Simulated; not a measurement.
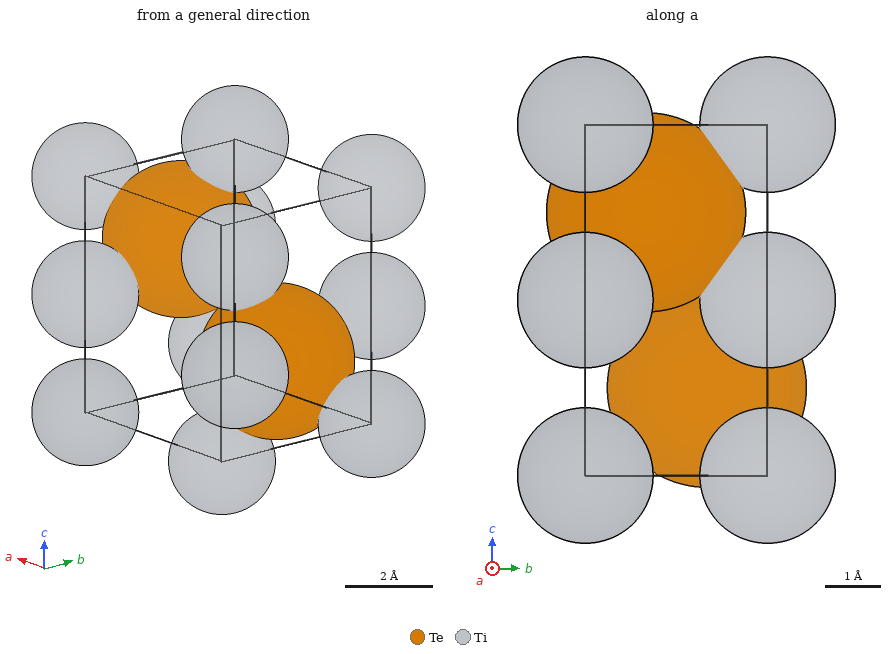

Drawn in the space-filling manner and seen from a general direction and along the a axis. The wireframe shows the conventional unit cell.

The box has a = 3.842 Å, b = 3.842 Å, c = 6.403 Å, α = 90.00°, β = 90.00°, γ = 120.00°.

The composition is TiTe.

What is the Hermann-Mauguin symbol of the space group?

Answer. P6_3/mmc (No. 194), with Te on 2c and Ti on 2a.

Structure type?

Answer. Nickel arsenide (NiAs) type.

Provenance: a structure as deposited in the Crystallography Open Database. Earlier steps of the study may have refined or changed the cell and positions. The program was used for an electronic-structure calculation on it.

At this level of theory the cell isn't at rest (compressed, at 23 GPa), so its distances can differ from those at equilibrium, the more so the softer the solid.

Timing: the run behind this (4 atoms in its input) took 21 s (wall time) on 2 threads (processor not recorded). The program was a development build.
